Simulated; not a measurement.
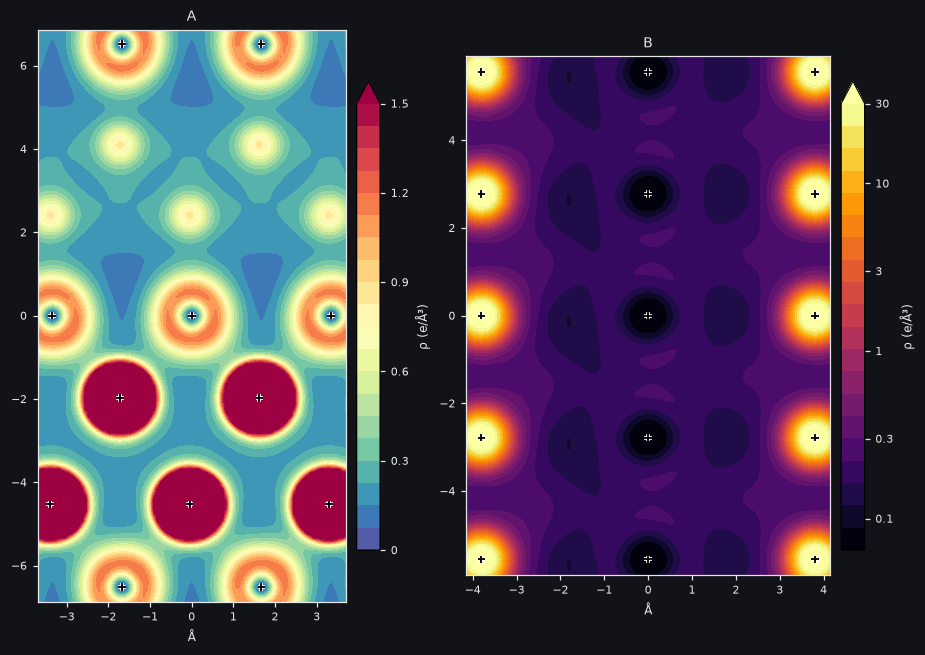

The valence pseudo-density of 2 systems, each on a plane through atoms (crosses mark nuclei in the plane).

These are results of an electronic-structure code, DFT PBEsol, scalar-relativistic, plane waves, PAW, not measurements.

System 1: Al₃Cu, the (110) plane of the conventional cell. Space group Cm; a structure from a database of computed crystals, not necessarily the ambient phase; changed on purpose from its base cell (atom 2 (Al) moved +0.240 A towards its neighbour atom 4 (Cu) at 2.584 A); not relaxed (largest force 1.3 eV/Å); computed pressure about 2 GPa in this cell; computed without spin polarisation.

System 2: Hf₂S, the (110) plane of the conventional cell. Space group Ama2; a structure from a database of computed crystals, not necessarily the ambient phase; changed on purpose from its base cell (all S atoms moved -0.050 Å, as atom 5 towards its neighbour atom 5 (S) at 3.347 A); not relaxed (largest force 0.4 eV/Å).

Match each panel to its system.

Panel A is system 2, Hf₂S: the plane holds Hf and S. Hf–S (2.56 Å): the density is about 0.4 e/Å³ at the midpoint. Panel B is system 1, Al₃Cu: the plane holds Al and Cu. Al–Al (2.78 Å): the density is about 0.22 e/Å³ at the midpoint.

Timing: of two timed runs behind this (PBEsol single point; inputs of 4 to 6 atoms), the shorter took 2.1 min of wall time and the longer 7.9 min, on one thread of Arm Neoverse N1. Launch command: `dft run input.yaml --threads 1 --pin off --max-ram 2560MiB --backend cpu --events-out ev --progress --plain --runs-dir out`. The hosts were shared with other jobs. The program was a development build.
